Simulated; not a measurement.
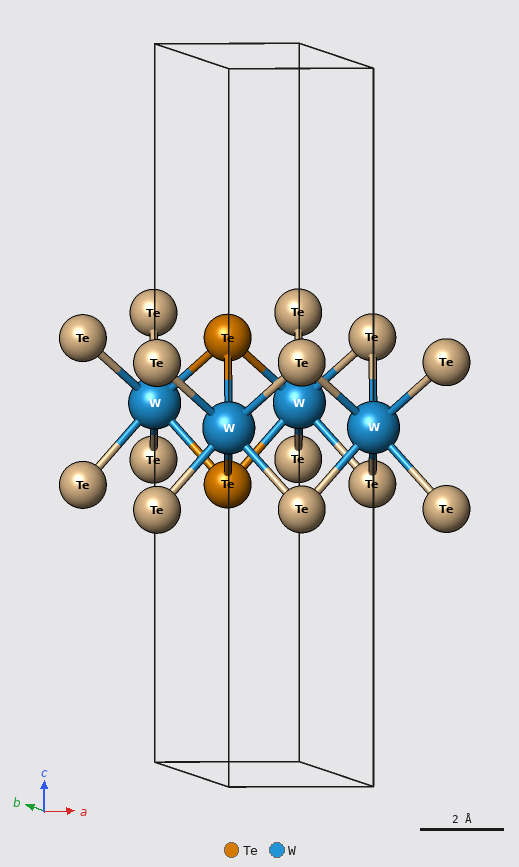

This ball-and-stick model is shown from the side at a slight tilt. The edges of the simulation cell are marked. Bonded atoms from the next cells complete the picture, in fainter colours.

Te$_{2}$W, a = 3.50 Å, b = 3.50 Å, c = 17.71 Å, α = 90.00°, β = 90.00°, γ = 120.00°.

Setup: unnamed code, DFT PBEsol, scalar-relativistic, plane waves, PAW; plane waves to 420 eV, k-grid 12×12×2, Gaussian smearing of 0.02 eV, no spin polarisation.

> Metal or not?

A semiconductor at this level, with a gap of 1.20 eV on the k-mesh (the true edges may lie between mesh points, so the gap can be somewhat smaller).

The cell started as a structure listed in the Materials Project, with elements exchanged, so it need not be a known form of the compound. The picture shows the end point of a geometry optimisation with the program, DFT PBEsol, scalar-relativistic, plane waves, PAW.

Cost: the PBEsol cell relaxation behind this (3 atoms in its input) took 1.8 min (wall time) on one thread of Arm Neoverse V1, with a peak memory of 0.49 GiB. The host was shared, and the program was a development build.
